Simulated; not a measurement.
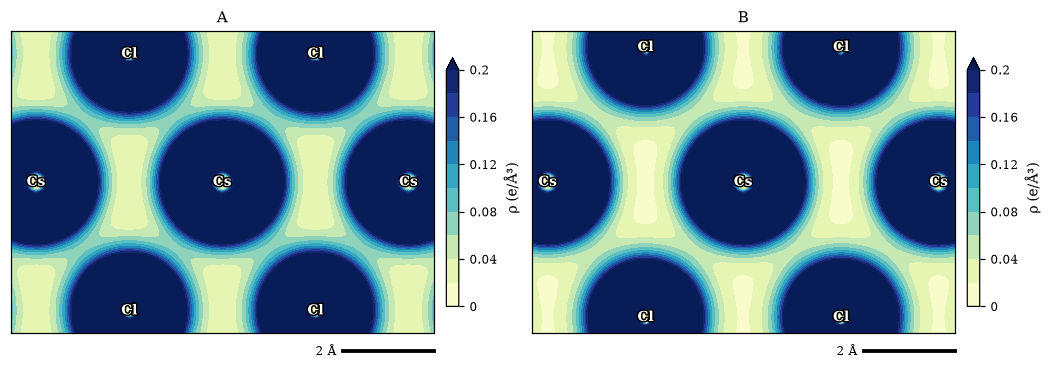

CsCl. The valence charge density (pseudo) of two cells that differ in size, on the (110) plane of each (indices in the axes of the calculation cell), at one length scale and on one colour scale; one has 33.3 and the other 38.7 Å³ an atom.

Space group P4/mmm.

Level of theory: DFT r2SCAN, scalar-relativistic, plane waves, PAW.

Core electrons are frozen (PAW), and the valence fields are smoothed inside the atomic spheres.

The larger cell:

```yaml
crystal:
  lattice:
    - [4.22607, 0.00000, 0.00000]
    - [0.00000, 4.22607, 0.00000]
    - [0.00000, 0.00000, 4.32915]
  atoms:
    - { symbol: Cs, position: [0.00000, 0.00000, 0.00000] }
    - { symbol: Cl, position: [0.50000, 0.50000, 0.50000] }
```

The smaller cell: a = 4.020 Å, b = 4.020 Å, c = 4.123 Å, α = 90.00°, β = 90.00°, γ = 90.00°.

Question: Which is the denser cell? Describe the effect of the change.

Answer: Panel A is the smaller cell, by 14 % in volume. From the larger cell to the smaller, Cs–Cl goes from 3.69 to 3.51 Å, and the density at its midpoint from 0.05 to 0.07 e/Å³; the pressure goes from −1.3 to 1.4 GPa; the Kohn–Sham gap goes from 5.6 eV to 5.8 eV.

Of two timed runs behind this (r2SCAN single point; inputs of 2 atoms), the shorter needed 7.1 s of wall time and the longer 8 s, on one thread of Arm Neoverse V1. Launch command: `dft run input.yaml --threads 1 --pin off --max-ram 2560MiB --backend cpu --events-out ev --progress --plain --runs-dir out`. The hosts were shared, and the program was a development build.
